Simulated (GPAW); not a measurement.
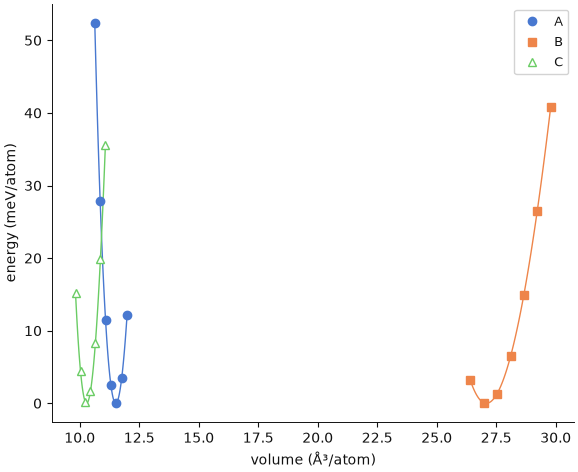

The figure shows the energy against volume, with one curve for each compound, for AlN, CdSe and GaN (all in space group P6_3mc (No. 186)). The labels are replaced by letters.

Method: PAW DFT in plane waves, on a grid or in atomic orbitals, no spin polarisation; energies at scaled volumes of the given cell, shape and fractions fixed, counted from the fit's minimum, third-order Birch-Murnaghan fit (GPAW 26.7.0). Level: LDA.

- occupations: Fermi–Dirac
- smearing width: 0.05 eV
- potentials: GPAW PAW data sets (gpaw data 1.2.1)

Question: Which letter stands for which compound?

Answer: A: GaN; B: CdSe; C: AlN.

Limits of the calculation: the atomic fractions, and in a volume scan the shape, are frozen while scaling, which makes layered, chain and framework solids too stiff.

Run times: 3 timed runs behind this (LDA equation of state; inputs of 4 atoms) took 3.5 to 6.8 min of wall time each, on one thread of various Arm Neoverse and Intel Xeon processors. The hosts were shared, so the times are rough.
